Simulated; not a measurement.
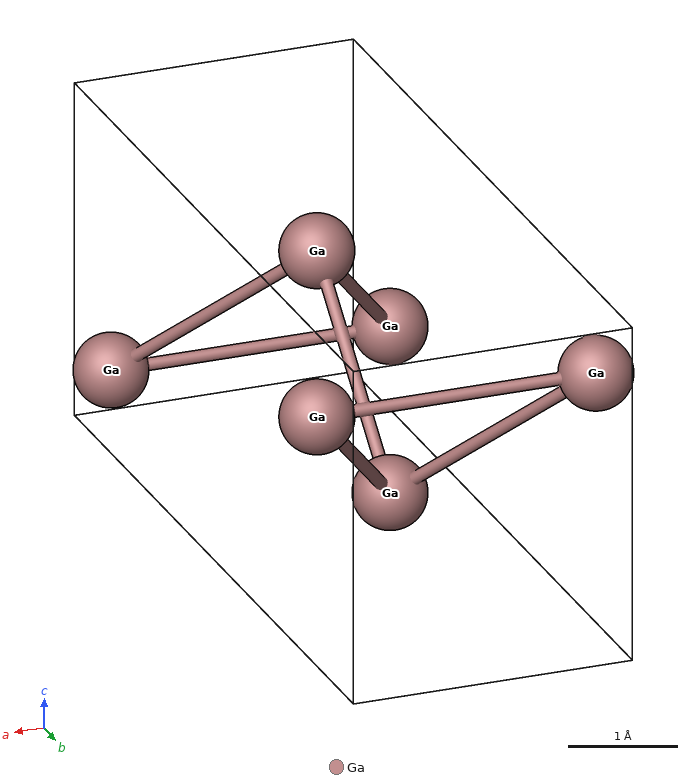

An orthographic ball-and-stick view of the structure, along [111]. One conventional unit cell is framed, with atoms on its boundary repeated.

The cell is given by a = 2.71 Å, b = 7.89 Å, c = 3.26 Å, α = 90.00°, β = 92.02°, γ = 90.00°.

How many atoms does the box hold, once sharing is allowed for?

4 (gallium), counting shared atoms by their share.

Which of the Bravais lattices applies?

Base-centred monoclinic.

In how many dimensions do the bonds extend?

The bonds build a three-dimensional framework.

The structure comes from a measured structure from the Crystallography Open Database. The cell was then strained or its atoms displaced on purpose. It went into a calculation with the program.

At this level of theory the cell isn't at rest (compressed, at 6 GPa), so its distances can differ from those at equilibrium, the more so the softer the solid.

Timing: the run behind this (2 atoms in its input) took 2.4 min of wall time on one thread of Arm Neoverse V1, with a peak memory of 1.4 GiB. The host was shared with other jobs. The program was a development build.
